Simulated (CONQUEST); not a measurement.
**HfTc: 7 runs along one coordinate**

System: HfTc (Pm-3m, 2 atoms in the cell).
Method: Kohn-Sham DFT of a periodic cell, PBE, PseudoDojo NC PBE, no spin polarisation (CONQUEST 1.3).

The 7 runs differ only in the geometry, by an even scaling of the cell at fixed fractional positions. The structure derives from an entry of the Crystallography Open Database.

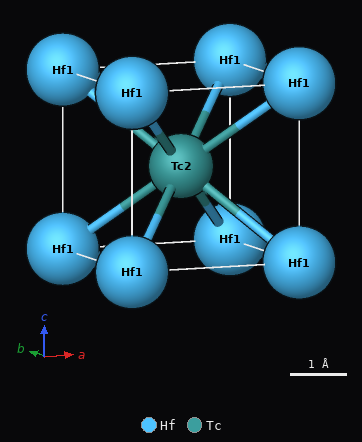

Figure 1. The structure of run 4 (ball-and-stick view of the cell of the calculation, seen slightly off an axis; atoms are numbered from 1 in the order of the input).

### Input of run 4
```
IO.Title HfTc
IO.Coordinates coords.dat
IO.FractionalAtomicCoords T
IO.Iprint 2
IO.Iprint_init 1
General.NumberOfSpecies 2
General.PseudopotentialType hamann
AtomMove.TypeOfRun static
AtomMove.FullStress T
Grid.PointsAlongX 32
Grid.PointsAlongY 32
Grid.PointsAlongZ 32
DM.SolutionMethod diagon
Diag.MPMesh T
Diag.GammaCentred T
Diag.MPMeshX 8
Diag.MPMeshY 8
Diag.MPMeshZ 8
Diag.kT 0.00183747
minE.SCTolerance 1e-6
SC.MaxIters 100
IO.AtomChargeOutput T
%block ChemicalSpeciesLabel
1 178.490 Hf
2 98.910 Tc
%endblock
```

Command:
```bash
OMP_NUM_THREADS=1 Conquest
```

Lattice vectors (Å) and fractional positions of run 4:
```
   3.270000    0.000000    0.000000
   0.000000    3.270000    0.000000
   0.000000    0.000000    3.270000
Hf  0.000000  0.000000  0.000000
Tc  0.500000  0.500000  0.500000
```

Run 6 has the same physical settings and fractional positions; its lattice vectors (Å) are:
```
   3.313031    0.000000    0.000000
   0.000000    3.313031    0.000000
   0.000000    0.000000    3.313031
```

### Results, with one run withheld

| run | volume per atom (Å³) | free energy per atom, from the lowest run given (meV) | pressure (GPa) |
| --- | --- | --- | --- |
| 1 | 16.434 | 50.07 | 14.42 |
| 2 | 16.784 | 24.37 | 9.68 |
| 3 | 17.133 | 7.10 | 5.76 |
| 4 | 17.483 | 0.00 | 0.88 |
| 5 | 17.833 | 2.14 | −2.63 |
| 6 | 18.182 | ? | ? |
| 7 | 18.532 | 26.21 | −8.20 |

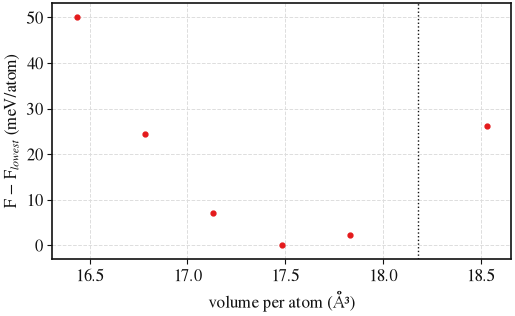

Figure 2. Free energy per atom of the runs given; the dotted line marks run 6.

Fit the runs given and predict run 6.

A cubic polynomial in V^(−2/3) (the Birch–Murnaghan form), fitted to the 6 runs given, misses them by at most 0.61 meV per atom. With x = V^(−2/3) − 0.14925 Å⁻², it reads F = 2.1786 + 3075.4 x + 1.0538e+06 x² − 2.6259e+05 x³ (meV per atom). At run 6 it gives 10.53 meV per atom, and the run itself gives 11.49. The slope of the fit gives a pressure −dF/dV of −5.69 GPa there, and the run prints −5.51 GPa. The two needn't agree exactly: the fit is approximate, and the printed stress carries an error of its own. The fit has its minimum at 17.601 Å³ per atom, where V d²F/dV² gives 186 GPa: the bulk modulus at this level, since symmetry fixes the shape and the positions.

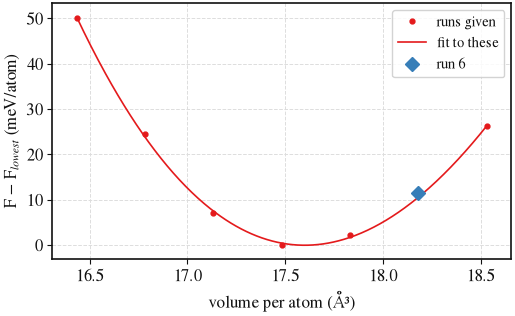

Figure 3. The fit and the withheld run.

### Some lines of the output (run 6)
```
[...]
          DFT Total Energy                 :      -141.271310244311309 Ha
          Free Energy (E-TS)               :      -141.272592000731123 Ha
          DFT Total Energy                 :      -141.271675116823815 Ha
          Free Energy (E-TS)               :      -141.272437562651248 Ha
          DFT Total Energy                 :      -141.271675295200225 Ha
          Free Energy (E-TS)               :      -141.272421039967725 Ha
          DFT Total Energy                 :      -141.271787862224187 Ha
          Free Energy (E-TS)               :      -141.272421043472121 Ha
          DFT Total Energy                 :      -141.271787790705559 Ha
          Free Energy (E-TS)               :      -141.272420445653665 Ha
          DFT Total Energy                 :      -141.271787288126404 Ha
      | Free Energy as E-TS      =      -141.272420445653665 Ha
      |* DFT total energy        =      -141.271787288126404 Ha
    force: Average pressure:     -5.51057476 GPa
```

Notes: Spin–orbit coupling is left out, which matters for Hf. With a small basis of atomic orbitals these values can differ much from converged plane-wave results.

Time and hardware: 7 timed runs behind this (PBE equation of state) took 87 to 92 s of wall time each (median 89 s), on one thread of Intel Xeon Platinum 8488C (Sapphire Rapids). The hosts were shared with other jobs.
